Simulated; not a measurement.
Consider Hg.

Input file:

```
crystal:
  lattice:
    - [-2.92975414, 2.92975414, 1.57255255]
    - [2.92975414, -2.92975414, 1.57255255]
    - [2.92975414, 2.92975414, -1.57255255]
  atoms:
    - { symbol: Hg, position: [0.75, 0.25, 0.5] }
    - { symbol: Hg, position: [0.0, 0.0, 0.0] }
basis:
  ecutwfc: 420
kpoints:
  mp_grid: { grid: [16, 16, 16] }
hamiltonian:
  xc: pbe
scf:
  occupations: { method: gaussian, width: 0.1 }
output:
  forces: true
  stress: true
  eigenvalues: true
  write_density: true
  write_potential: true
  elf: true
  volumetric_format: npy
relax:
  adjacent_minimum: "off"
  f_tol: 0.005
  max_steps: 80
  cell: { stress_tol: 0.05 }
```

Run with:

```sh
dft run input.yaml --threads 1 --pin off --max-ram 2560MiB --backend cpu --events-out ev --progress --plain --runs-dir out
```

Below, planes, directions and counts refer to the conventional cell (a = 6.01 Å, b = 6.01 Å, c = 3.20 Å, α = 90.00°, β = 90.00°, γ = 90.00°).

The fields are those of the relaxed geometry.

Space group I4₁/amd; a cell that goes back to a database of computed crystals (as listed there, or changed since), not necessarily the ambient phase.

The calculation used DFT PBE, scalar-relativistic, plane waves, PAW.

What will maps of the valence pseudo-density and electron localisation function show?

Answer. Hg–Hg (3.11 Å): the density is about 0.19 e/Å³ at the midpoint; the ELF is about 0.20 at the midpoint; no localised pair shows between them.
Hg–Hg (3.20 Å): ρ is about 0.15 e/Å³ halfway; the ELF is about 0.15 at the midpoint (no shared electron pair shows on this line).

Does the calculation make it a metal, or give it a gap?

Answer. It is gapless in this calculation (a metal or semimetal).

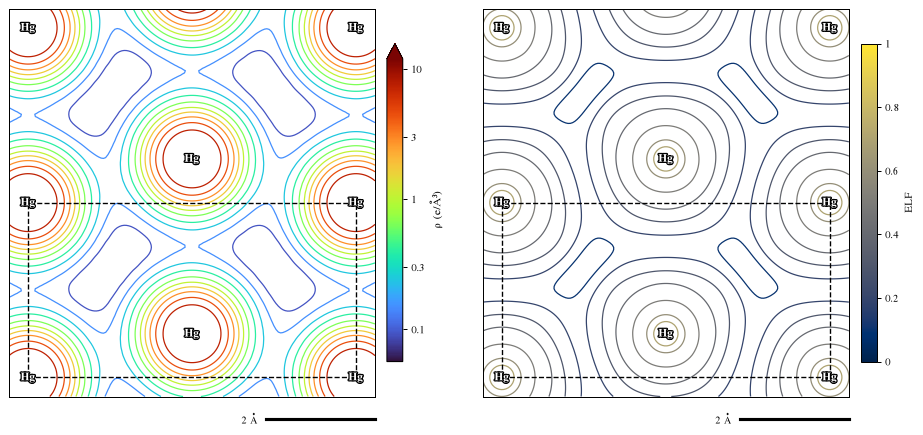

Computed valence pseudo-density and electron localisation function on the (010) plane of the conventional cell, in this order. 

The density is the valence pseudo-density of a PAW calculation; it isn't the true density close to the nuclei.

A run of the PBE cell relaxation behind this (2 atoms in its input) took 1.7 min (wall time) on one thread of Arm Neoverse V2. The host was shared with other jobs. The program was a development build.
